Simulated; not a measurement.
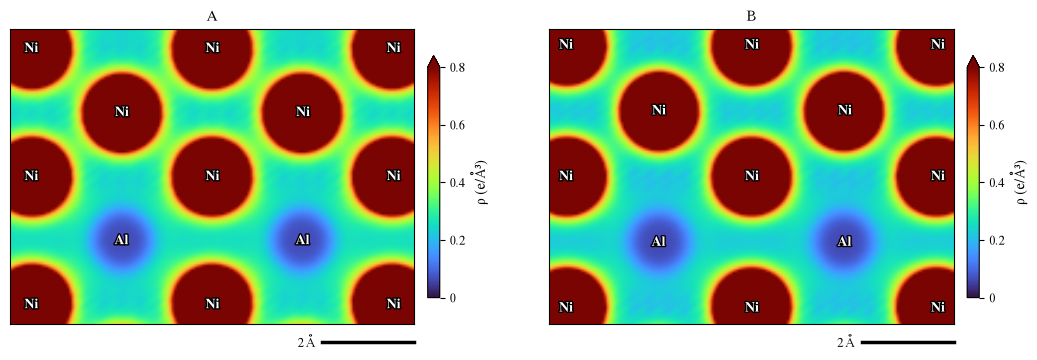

AlNi$_{3}$. The valence charge density (pseudo) of two cells that differ in size, on the (011̄) plane of each (indices in the axes of the calculation cell), at one length scale and on one colour scale; one has 10.8 and the other 11.7 Å³ an atom.

All numbers below come from Kohn-Sham DFT of a periodic cell, PBE, built-in PAW.

In a PAW calculation such maps are meaningful between the atoms, not at the nuclei.

> Which is the denser cell? Describe the effect of the change.

Panel A is the smaller cell, by 8 % in volume. From the larger cell to the smaller, the shortest Al–Ni contact goes from 2.47 to 2.41 Å, and the density at its midpoint from 0.3 to 0.33 e/Å³; Ni–Ni goes from 2.47 to 2.41 Å, and the density at its midpoint from 0.32 to 0.36 e/Å³; the pressure goes from −3.7 to 12 GPa.

Of two timed runs behind this (PBE single point; inputs of 4 atoms), the shorter took 6.2 s of wall time and the longer 6.5 s, on 2 threads of Arm Neoverse V1. The hosts were shared, and the program was a development build.
